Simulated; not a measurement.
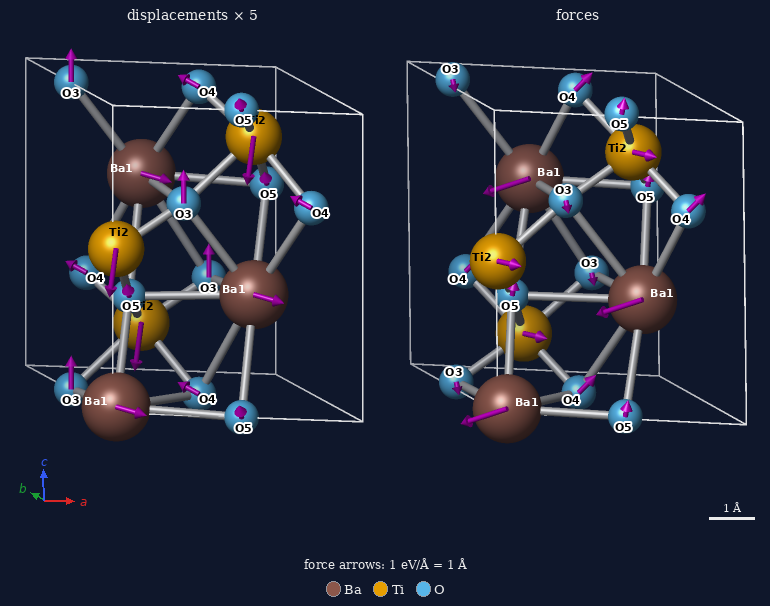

Left: a crystal of BaTiO3, with purple arrows for the displacements applied to it (without the part that the change of the cell carries along). Right: the displaced structure with the computed forces. Besides, the cell is strained by +0.2 % roughly along [2 0 −1], −1.8 % roughly along [2 3 0], −2.5 % along [1 −1 2] (volume −4.0 %). The picture is a ball-and-stick view of the conventional cell (3 times the calculation's cell), seen slightly off an axis. Lengths and directions refer to the drawn axes.

Theory: DFT PBE, scalar-relativistic, plane waves, PAW. Settings: plane-wave cutoff 420 eV; k-point mesh 6 × 6 × 6; occupations gaussian; smearing width 0.02 eV; no spin polarisation.

Q: Where do the forces point?

A: Atoms are displaced by up to 0.24 Å (root mean square over those that move 0.16 Å) relative to the cell: Ba1 0.15 Å roughly along [3 −1 −1], O3 0.15 Å roughly along [0 1 3], Ti2 0.24 Å roughly along [0 1 −3]. No relaxation follows. Some distances before and after: O–Ti 2.207 → 1.910 to 1.993 Å, Ba–O 2.977 → 2.758 to 2.984 Å, O–Ti 1.869 → 2.064 to 2.070 Å, Ba–O 2.784 → 2.635 to 2.978 Å. The space group (tolerance 0.01 Å) goes from R3m (No. 160) to P1 (No. 1). Energy change: +44.8 meV per atom. Pressure: 0.0 GPa before, 4.0 GPa after. The principal stresses (compression positive) are 7.4 GPa along [1 −3 2], 4.3 GPa along [3 3 1], 0.2 GPa along [1 0 −1]. The largest force is 1.3 eV/Å, on Ba1, along [−2 1 −1]. The forces point partly back along the displacements (cosine −0.39).

Wall times with 5 atoms in the input: PBE single point, 21 s on one thread of Intel Xeon Platinum 8259CL (Skylake/Cascade Lake); PBE cell relaxation, 6.2 min on one thread of Intel Xeon at 2.5 GHz (Skylake/Cascade Lake). Launch command: `dft run input.yaml --threads 1 --pin off --max-ram 2560MiB --backend cpu --events-out ev --progress --plain --runs-dir out`. Each time covers all that its run computed. The hosts were shared with other jobs. The program was a development build.
